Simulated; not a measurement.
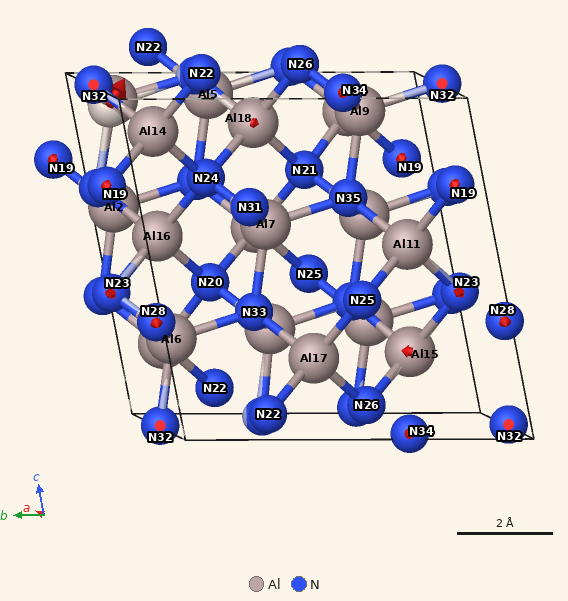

This is a relaxation of a defect cell of composition Al$_{18}$N$_{17}$. The starting structure is drawn faded, the final one solid; red arrows show the displacements, magnified 5 times.

Style: ball-and-stick. Shown: the cell of the calculation, reduced to other axes, from a free direction. Lengths and directions refer to the drawn axes.

The calculation used DFT PBEsol, scalar-relativistic, plane waves, PAW. (plane-wave cutoff 420 eV; k-point mesh 2 × 2 × 2; occupations gaussian; smearing width 0.02 eV; mesh shifted by (0.5, 0.5, 0.5); collinear spin; atoms relaxed in a fixed cell; force threshold 0.03 eV/Å; at most 40 steps)

**Atoms of which element are displaced furthest, and by how much?**

Aluminium: up to 0.15 Å, against 0.08 Å for nitrogen.

**Describe the change and its energy.**

After 6 accepted moves (9 points after the start) the energy has fallen by 0.140 eV per cell of the calculation. The largest force component goes from 1.3 to 0.015 eV/Å. The line search rejected the trial steps at points 4, 6, 8 of the run, counted from 0. The atom that moves furthest is an Al atom (0.15 Å roughly along [1 −2 2]). By element the largest moves are Al 0.15 Å, N 0.08 Å. The cell doesn't change. Near-neighbour distances that change, for instance: Al–N 1.820 → 1.902 Å, Al–N 1.920 → 1.883 Å, Al–N 1.861 → 1.890 Å, Al–N 1.892 → 1.914 Å. Bond angles that change, for instance: N–Al–N 114.0° → 107.5°, Al–N–Al 112.8° → 107.6°, Al–N–Al 109.9° → 113.7°. Cost: 96 s on 8 threads of Arm Neoverse V1 (shared host), peak memory 1.6 GiB.

Limits of the set-up: the periodic images lie only 7.3 Å apart, so the values are limited by the cell's size.
